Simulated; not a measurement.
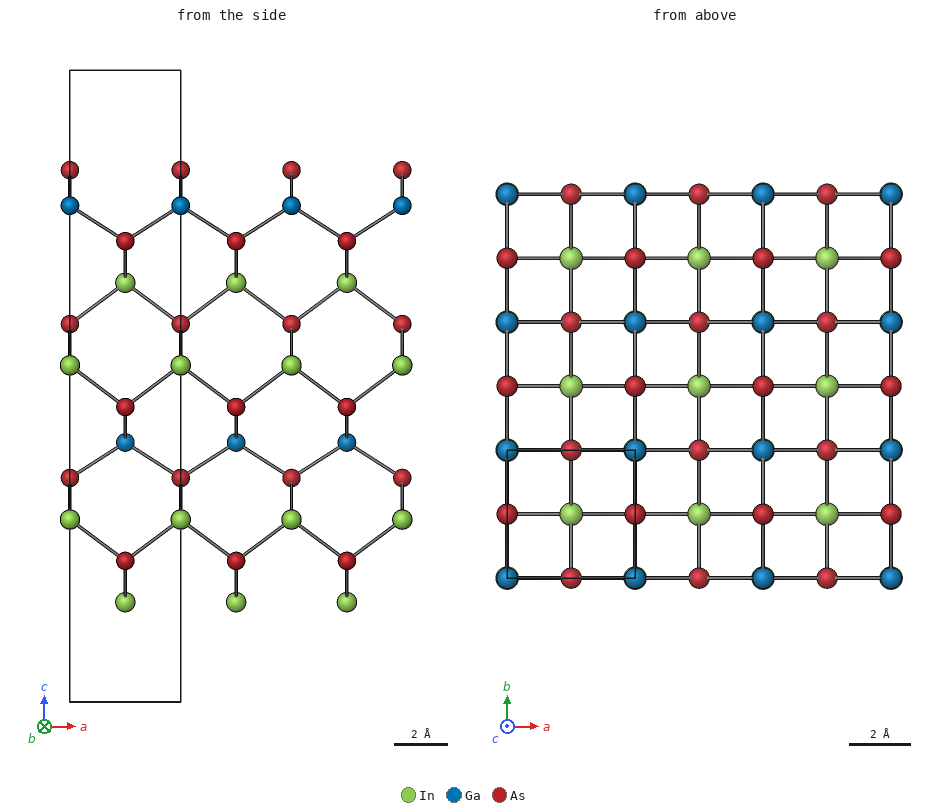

A ball-and-stick picture of a periodic slab, seen from the side and from above. The surface normal points up in side views; the box is the simulation cell. 3×3 cells are drawn in the plane, with atoms at the edges repeated.

The cell holds 4 In, 2 Ga, 6 As.

> Which atoms form the outer planes?

The top face ends in As, the bottom face in In. The faces differ, so the slab can carry a dipole.

> What is its extent along the surface normal?

About 16 Å from the lowest to the highest atom, with about 8 Å of vacuum to the next image.

> Name the atomic layers in order from the top face down.

Twelve planes: As / Ga / As / In / As / In / As / Ga / As / In / As / In.

The structure was taken from a structure listed in the Materials Project. The crystal was then opened or pressed together across a cut. A calculation with the program used it as input.

At this level of theory the run's own cell isn't at rest (forces up to 0.6 eV/Å), so its distances can differ from those at equilibrium, the more so the softer the solid.

Cost: the r2SCAN single point behind this (12 atoms in its input) took 81 s on 2 threads of AMD EPYC 9R45 (Zen 5), with a peak memory of 2.6 GiB. Command: `dft run input.yaml --threads 2 --pin off --max-ram 5120MiB --backend cpu --events-out ev --progress --plain --runs-dir out`. The host was shared with other jobs. The program was a development build.
